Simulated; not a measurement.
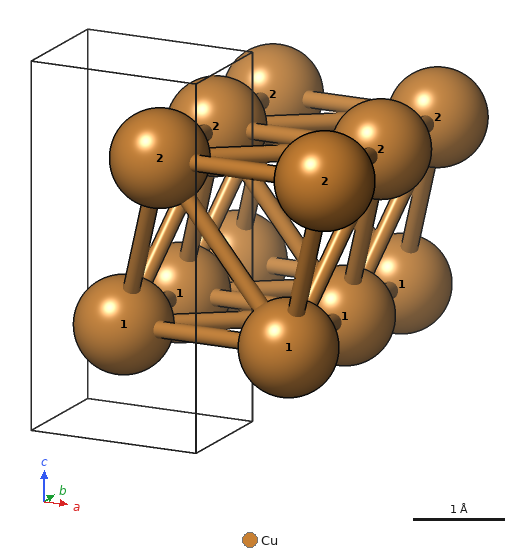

The starting point is a symmetric starting cell of Cu. Style: ball-and-stick. Shown: the cell of the calculation, repeated 2 × 3 × 1 with one cell outlined, slightly off an axis.

Computed with DFT PBE, scalar-relativistic, plane waves, PAW. (plane-wave cutoff 420 eV; k-point mesh 18 × 18 × 10; occupations gaussian; smearing width 0.1 eV; no spin polarisation)

Change: The cell is strained by −6.2 % along c and −0.2 % across it (volume −6.7 %), the atoms keeping their fractional coordinates. No relaxation follows. The starting cell wasn't computed here and needn't be at equilibrium, so pressure and forces aren't due to the change alone.

### What does the calculation give for the changed structure?

Near-neighbour distances before and after: Cu–Cu 2.529 → 2.418 to 2.528 Å. The space group stays P6_3/mmc (No. 194). The pressure is 22.5 GPa (not all of it need come from the change, since the unchanged cell can be under pressure at this level too). The principal stresses (compression positive) are 33.6 GPa along c and 17.0 GPa across it. All forces vanish by symmetry.

Drawn alike, the variant:

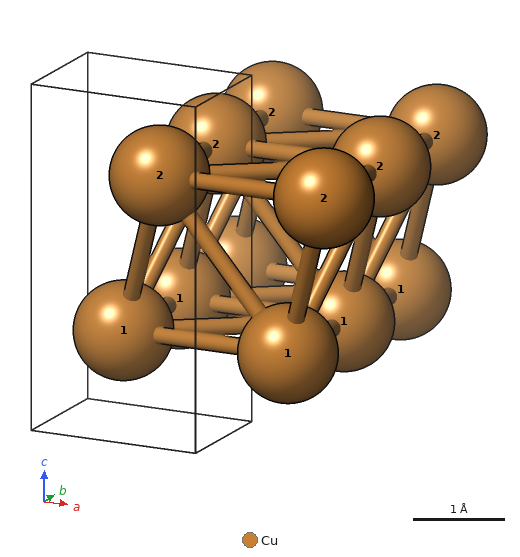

The PBE single point behind this (2 atoms in its input) took 5.7 s (wall time) on one thread (processor not recorded). The program was a development build.
